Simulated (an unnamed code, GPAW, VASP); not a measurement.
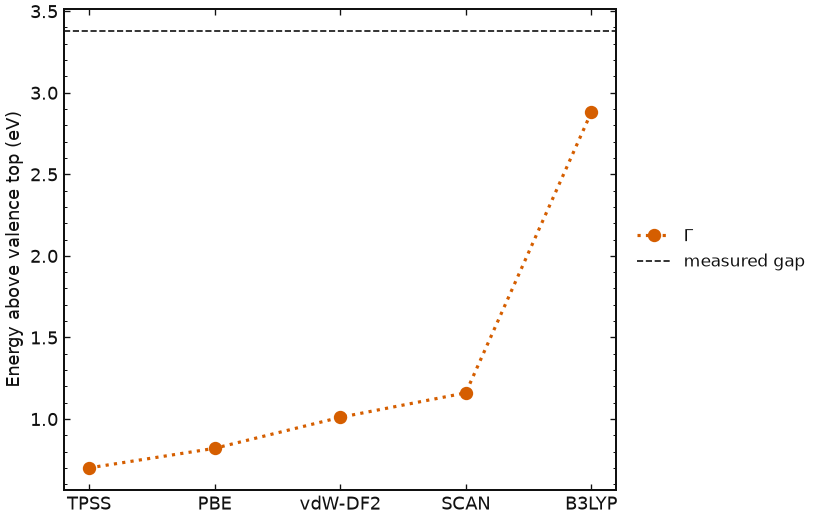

Lowest conduction level at Γ, counted from the valence-band top at Γ, by several methods on one cell of wurtzite ZnO, space group P6_3mc (No. 186), 4 atoms in the cell; a = 3.249 Å, c = 5.206 Å (hexagonal axes). All runs are without spin-orbit coupling and carry no moments. The cell is at 5 GPa in PBE. The dashed line is the measured gap, 3.38 eV (doi:10.1021/acsomega.3c06556).

```csv
method,program,Γ (eV)
TPSS,GPAW,0.70
PBE,unnamed-code LAPW,0.82
vdW-DF2,GPAW,1.01
SCAN,GPAW,1.16
B3LYP,unnamed code,2.88
```

### Estimate the PBE0 values. It was run as: PBE0, VASP PAW PBE potentials, release 64 (Zn, O), 6×6×4 k mesh, 520 eV cutoff, Gaussian smearing of 0.02 eV (VASP).

Exact exchange opens the gap over the semilocal values shown, the highest of which is 1.16 eV (SCAN) at Γ. PBE0 gives 3.17 eV at Γ, which is +2.35 eV from PBE at Γ.

### How far does each method lie from the measured gap?

The misses are −2.68 eV for TPSS, −2.56 eV for PBE, −2.37 eV for vdW-DF2, −2.22 eV for SCAN, −0.50 eV for B3LYP and −0.21 eV for PBE0. PBE0 is closest on these settings. The measured value also holds zero-point and thermal shifts, which these runs lack.

### How do the methods rank at Γ?

From low to high: TPSS 0.70, PBE 0.82, vdW-DF2 1.01, SCAN 1.16, B3LYP 2.88, PBE0 3.17 eV.

Settings. TPSS: GPAW PAW data sets (gpaw-data 1.2.1), 6×6×3 k mesh, 800 eV cutoff, Fermi-Dirac smearing of 0.05 eV (GPAW). PBE: all-electron LAPW, 9×9×5 k mesh, Fermi-Dirac smearing of 0.05 eV (unnamed code). vdW-DF2: GPAW PAW data sets (gpaw-data 1.2.1), 6×6×3 k mesh, 800 eV cutoff, Fermi-Dirac smearing of 0.05 eV (GPAW 26.7.0). SCAN: GPAW PAW data sets (gpaw-data 1.2.1), 6×6×3 k mesh, 800 eV cutoff, Fermi-Dirac smearing of 0.05 eV (GPAW). B3LYP: unnamed-code PAW, 5×5×3 k mesh, 420 eV cutoff, Fermi-Dirac smearing of 0.05 eV (unnamed code).

These are six of the 40 methods that were run on this cell. The runs come from different programs and meshes, which adds differences of its own. TPSS, vdW-DF2, SCAN, B3LYP and PBE0: the PAW data sets were made with another functional. LDA, GGA and most meta-GGA functionals understate gaps. TPSS, vdW-DF2 and SCAN: the k mesh is coarse. B3LYP: the k mesh is coarse, so the values aren't converged, least of all with exact exchange. PBE0: the k mesh is thin for exact exchange.

Wall time of the runs with 4 atoms in the input: PBE band structure in the unnamed code, 31 s on 2 threads; B3LYP band structure in the unnamed code, 97 s on 2 threads. The times give a sense of scale, and aren't a controlled comparison. The hosts were shared with other jobs. The unnamed code was a development build.
